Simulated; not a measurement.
Consider Hf3Si2.

Input

```
crystal:
  lattice:
    - [0.0, -6.9764609882, 0.0]
    - [0.0, 0.0, -3.6070281195]
    - [15.9529219763, 0.0, 0.0]
  atoms:
    - { symbol: Hf, position: [0.1738642686, 0.5, 0.8413357776] }
    - { symbol: Hf, position: [0.1738642686, 0.5, 0.4040202189] }
    - { symbol: Hf, position: [0.6738642686, 0.5, 0.0332953399] }
    - { symbol: Hf, position: [0.6738642686, 0.5, 0.4706108987] }
    - { symbol: Hf, position: [0.8261357314, 0.5, 0.6892686781] }
    - { symbol: Hf, position: [0.8261357314, 0.5, 0.2519531193] }
    - { symbol: Hf, position: [0.3261357314, 0.5, 0.6226779982] }
    - { symbol: Hf, position: [0.3261357314, 0.5, 0.1853624395] }
    - { symbol: Hf, position: [0.5, 0.0, 0.7653022279] }
    - { symbol: Hf, position: [0.5, 0.0, 0.3279866691] }
    - { symbol: Hf, position: [0.0, 1.0, 0.1093288897] }
    - { symbol: Hf, position: [0.0, 1.0, 0.5466444485] }
    - { symbol: Si, position: [0.8761882242, 0.0, 0.8194470438] }
    - { symbol: Si, position: [0.8761882242, 0.0, 0.382131485] }
    - { symbol: Si, position: [0.3761882242, 0.0, 0.0551840738] }
    - { symbol: Si, position: [0.3761882242, 0.0, 0.4924996326] }
    - { symbol: Si, position: [0.6238117758, 0.0, 0.6007892644] }
    - { symbol: Si, position: [0.6238117758, 0.0, 0.1634737056] }
    - { symbol: Si, position: [0.1238117758, 1.0, 0.7111574119] }
    - { symbol: Si, position: [0.1238117758, 1.0, 0.2738418532] }
basis:
  ecutwfc: 420
kpoints:
  mp_grid: { grid: [6, 11, 3] }
hamiltonian:
  xc: pbesol
scf:
  occupations: { method: gaussian, width: 0.15 }
output:
  forces: true
  stress: true
  eigenvalues: true
  write_density: true
  write_potential: true
  elf: true
  volumetric_format: npy
```

Command:

```sh
dft run input.yaml --threads 2 --pin off --max-ram 5120MiB --backend cpu --events-out ev --progress --plain --runs-dir out
```

Below, planes, directions and counts refer to the conventional cell (a = 3.61 Å, b = 15.95 Å, c = 6.98 Å, α = 90.00°, β = 90.00°, γ = 90.00°).

Space group Pmc2₁; a cell that goes back to a database of computed crystals (as listed there, or changed since), not necessarily the ambient phase; not relaxed (largest force 0.6 eV/Å); computed pressure about −3 GPa in this cell.

Level of theory: DFT PBEsol, scalar-relativistic, plane waves, PAW.

**Predict the valence pseudo-density and electron localisation function between the atoms.**

Hf–Si (2.76 Å): the density is about 0.29 e/Å³ at the midpoint; the ELF peaks at about 0.70 in the valence shell of Si, 0.9 Å from its nucleus, and is about 0.30 at the midpoint.

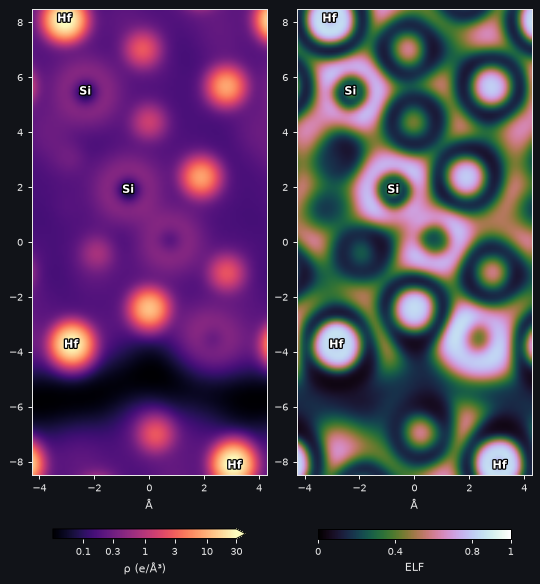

Computed valence pseudo-density and electron localisation function on the (111) plane of the conventional cell, in this order. Atoms just off the plane (Hf, 0.5 Å away and Si, 0.4 Å away) can leave unmarked features too.

In a PAW calculation such maps are meaningful between the atoms, not at the nuclei.

Time and hardware: the PBEsol single point behind this (20 atoms in its input) took 3.4 min on 2 threads of Intel Xeon 6975P-C (Granite Rapids), with a peak memory of 2.9 GiB. The host was shared with other jobs. The program was a development build.
